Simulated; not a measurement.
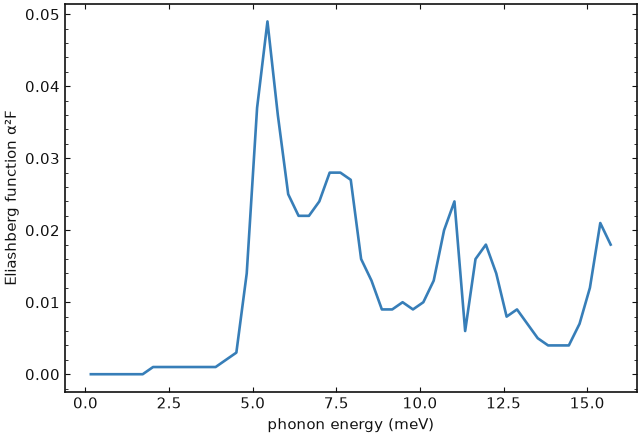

Plotted: Eliashberg function α²F against phonon energy.

Calculation: plane-wave density functional theory, PAW datasets, Methfessel-Paxton smearing 0.2 eV: Eliashberg function alpha2F from a displaced supercell, averaged over each step of the axis. Level: PBEsol, no spin polarisation.

> For which of these solids was it computed?
A. YbPd, Pm-3m (No. 221), 20.1 Å³/atom
B. YbAg, Pm-3m (No. 221), 22.8 Å³/atom
C. ZnAu, Pm-3m (No. 221), 15.3 Å³/atom

A, YbPd: Eliashberg function α²F from 0.000 to 0.049. The others give: YbAg, Eliashberg function α²F from 0.000 to 0.180; ZnAu, Eliashberg function α²F from 0.000 to 0.296.

For YbAg, limits of the calculation: 4f levels without a Hubbard U lie too near the Fermi level; no spin-orbit coupling, which matters for these elements; not converged in the fine mesh; small supercell, couplings not converged in it.

For YbPd, limits of the calculation: 4f levels without a Hubbard U lie too near the Fermi level; no spin-orbit coupling, which matters for these elements; not converged in the fine mesh; small supercell, couplings not converged in it.

For ZnAu, limits of the calculation: no spin-orbit coupling, which matters for these elements; not converged in the fine mesh; small supercell, couplings not converged in it.

Timing: 3 timed runs behind this (PBEsol phonon) needed 2.6 to 5.6 min of wall time each, on 8 threads of AMD EPYC 7571 or Arm Neoverse V2. Launch command: `dft run input.yaml --threads 8 --pin off --max-ram 15360MiB --backend cpu --events-out ev --progress --plain --runs-dir out`. The hosts were shared, so the times are rough. The program was a development build.
